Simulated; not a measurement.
System: SnO₂, space group P4_2/mnm (No. 136).

The given structure:
```
CELL_PARAMETERS angstrom
-3.19042 3.33922 3.33922
3.19042 -3.33922 3.33922
3.19042 3.33922 -3.33922
ATOMIC_POSITIONS crystal
Sn 0.99994 0.24994 0.75000
Sn 0.00006 0.75006 0.25000
Sn 0.50000 0.50000 0.50000
Sn 0.50000 0.00000 0.00000
O 0.19393 0.19398 0.50004
O 0.69399 0.75006 0.94393
O 0.19393 0.69389 0.99996
O 0.30613 0.75006 0.55607
O 0.69387 0.24994 0.44393
O 0.30601 0.24994 0.05607
O 0.80607 0.30611 0.00004
O 0.80607 0.80602 0.49996
```

Calculation: energy, stress and cell of a relaxed crystal along a series of strains, atoms and what the cell freedom names relaxed within the symmetry; stress is positive in compression; plane waves with PAW datasets, Γ-centred k mesh; energies extrapolated to zero smearing. Level: LDA, no spin polarisation.

wave cutoff 420 eV; k mesh 6×6×6; occupations Gaussian; smearing width 0.02 eV; strain kind shear ca; cell freedom cell held, c moved along a by strain times its height.

What does the calculation give for the energy change and stress xx against strain? The strain takes the values −2, −1, 0, 1, 2 %.

The energy rises on both sides of the starting structure, which is therefore the lowest of these points. The energy change is 1.62 meV/atom at strain −2 % and 1.64 meV/atom at 2 %; the lowest computed point is at strain 0 % (0.00 meV/atom), and no other minimum shows among the points. The stress xx rises from −2.17 GPa at strain −2 % to 2.26 GPa at 2 %, and changes sign near 0 %.

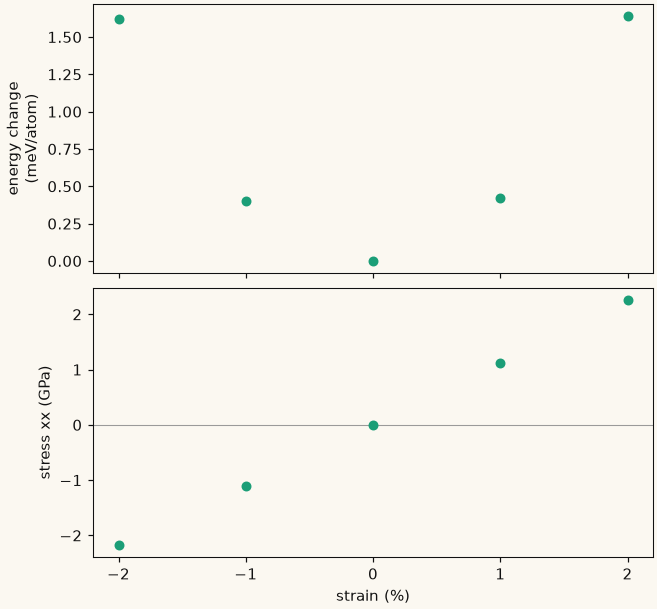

Wall-clock times with 12 atoms in the input: LDA single point, 15 s on 2 threads of Arm Neoverse V1; LDA relaxation (4 runs), 44 to 49 s each on 2 threads of Intel Xeon 6975P-C (Granite Rapids). Launch command: `dft run input.yaml --threads 2 --pin off --max-ram 5120MiB --backend cpu --events-out ev --progress --plain --runs-dir out`. The times give a sense of scale, and aren't a controlled comparison. The hosts were shared with other jobs. The program was a development build.
